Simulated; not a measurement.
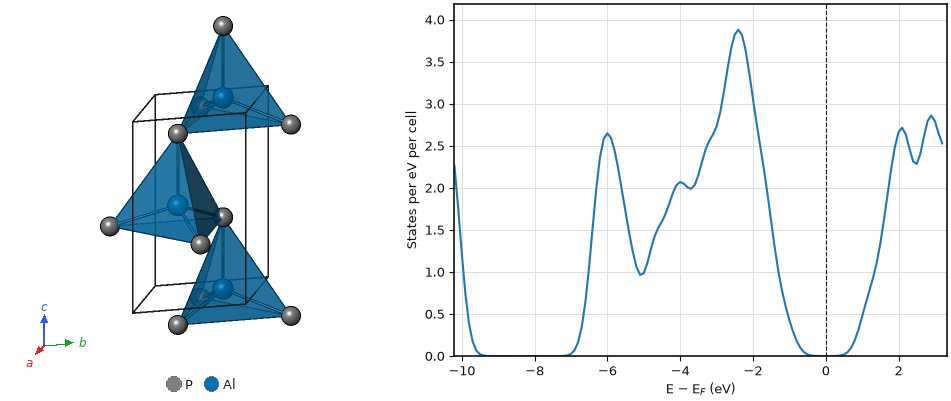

Density of states, beside the structure. Energies are counted from the Fermi level. The DOS curve is built from the levels of the k mesh with Gaussians 0.55 eV wide, which also blur the band edges; ripples of that width can come from the mesh.

Structure: wurtzite AlP, space group P6_3mc (No. 186), 4 atoms in the cell; a = 3.863 Å, c = 6.341 Å (hexagonal axes).

Computed with an electronic-structure code: LDA, all-electron LAPW, no spin polarisation, no spin-orbit coupling, 8×8×4 k mesh.

**Is there a gap at the Fermi level, and how wide?**

There is a gap; over the k points computed it is 1.80 eV (indirect; the smallest direct gap on the k mesh is 2.26 eV).

**Where is the tallest peak of the filled states in the window?**

Within the window shown, the tallest peak of the filled states lies 1.5 eV under the valence-band top, at about 3.9 states per eV and cell.

LDA, GGA and most meta-GGA functionals understate gaps. The usual form of AlP is zincblende.

Cost: the LDA band structure behind this (4 atoms in its input) took 18 s on 2 threads of Intel Xeon at 2.7 GHz. Command: `dft run input.yaml --threads 2 --pin off --max-ram 6144MiB --backend cpu --events-out ev --progress --plain --runs-dir out`. The host was shared, and the program was a development build.
